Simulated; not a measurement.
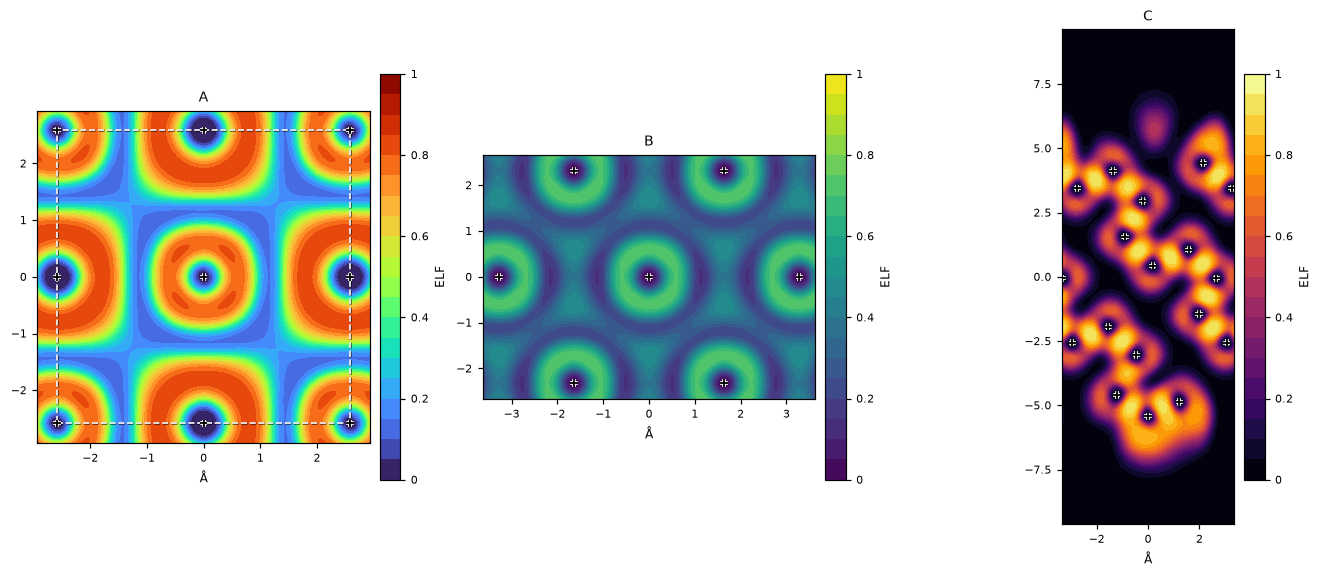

The ELF of 3 systems, each on a plane through atoms (crosses mark nuclei in the plane).

All numbers below come from an electronic-structure code, DFT PBEsol, scalar-relativistic, plane waves, PAW.

System 1: C (slab), the (100) plane of the calculation cell, a cut from vacuum to vacuum. 

System 2: Ta, the (011) plane of the conventional cell. Space group Im-3m; computed without spin polarisation.

```cif
data_structure
_symmetry_space_group_name_H-M 'P 1'
_symmetry_Int_Tables_number 1
_cell_length_a 3.2805
_cell_length_b 3.2805
_cell_length_c 3.2805
_cell_angle_alpha 90.000
_cell_angle_beta 90.000
_cell_angle_gamma 90.000
_cell_volume 35.30
loop_
_atom_site_label
_atom_site_type_symbol
_atom_site_fract_x
_atom_site_fract_y
_atom_site_fract_z
_atom_site_occupancy
Ta1 Ta 0.00000 0.00000 0.00000 1
Ta2 Ta 0.50000 0.50000 0.50000 1
```

System 3: ZrS, the (100) plane of the conventional cell. Space group Fm-3m.

```
CELL_PARAMETERS angstrom
5.16915 0.00000 0.00000
0.00000 5.16915 0.00000
0.00000 0.00000 5.16915
ATOMIC_POSITIONS crystal
Zr 0.00000 0.00000 0.00000
Zr 0.50000 0.50000 0.00000
Zr 0.50000 0.00000 0.50000
Zr 0.00000 0.50000 0.50000
S 0.50000 0.00000 0.00000
S 0.00000 0.50000 0.00000
S 0.00000 0.00000 0.50000
S 0.50000 0.50000 0.50000
```

> Match each panel to its system.

Panel A is system 3, ZrS: the plane holds Zr and S. Zr–S (2.58 Å): the ELF peaks at about 0.85 in the valence shell of S, 0.8 Å from its nucleus, and is about 0.25 at the midpoint: no localised pair shows between them. Panel B is system 2, Ta: the plane holds Ta. Ta–Ta (2.84 Å): the ELF is about 0.30 at the midpoint; no shared electron pair shows on this line. Panel C is system 1, C: the plane holds C. C–C (1.34 Å): the ELF peaks at about 0.90 between the atoms.

Wall-clock times: PBEsol cell relaxation (2 runs), 3.3 to 8.6 s each on 1 to 2 threads of Intel Xeon 6975P-C (Granite Rapids); PBEsol relaxation (30 atoms), 4.5 min on 4 threads of AMD EPYC 7R43 (Zen 3). Launch command of the longest: `dft run input.yaml --threads 4 --pin off --max-ram 10240MiB --backend cpu --events-out ev --progress --plain --runs-dir out`. The times give a sense of scale, and aren't a controlled comparison. The hosts were shared, and the program was a development build.
